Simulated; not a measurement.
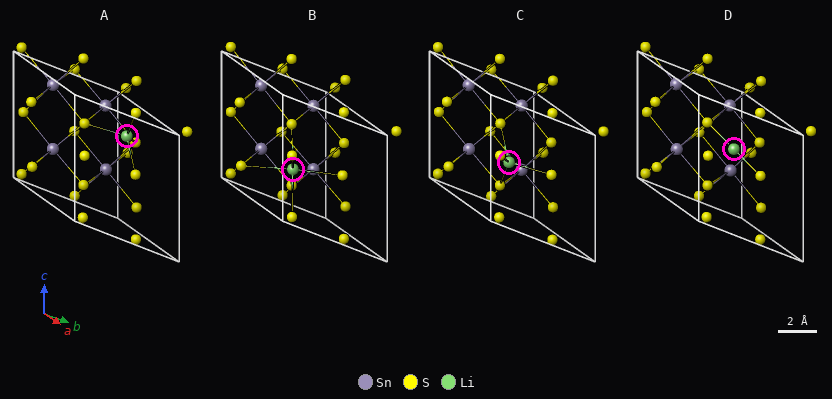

4 geometries from a converged minimum-energy path of a defect cell of composition LiSn4S8 (13 atoms in the cell), shuffled. A ball-and-stick model of the simulation cell (origin moved), seen from a free direction. The moving atom is ringed, with any periodic copies. Bonds to atoms that aren't drawn are left out.

Theory: DFT PBE, scalar-relativistic, plane waves, PAW. Settings: plane-wave cutoff 420 eV; k-point mesh 2 × 2 × 2; Gaussian smearing 0.02 eV; 5 movable images; climbing image.

### Which frame is the top of the path?

D. In order along the path, whose images run from 0 to 6: A (image 1, −0.003 eV), D (image 3, +0.133 eV), C (image 5, −0.003 eV), B (image 6, 0.000 eV). The Li atom travels furthest, 3.53 Å from end to end, along [0 −1 −1], on a straight line. At the highest image its nearest neighbour (S) is 2.26 Å away, against 2.75 Å at the start, and the surrounding atoms stand up to 0.10 Å off the mean of their end positions.

Limits of the set-up: the cell has an odd number of electrons but was run without spin polarisation; the k-point mesh is coarse for a cell with partly filled bands; the periodic images lie only 6.8 Å apart, so the values are limited by the cell's size.

Cost: 2.5 min on 4 threads of Arm Neoverse V1, with other jobs on the host, peak memory 1.6 GiB.
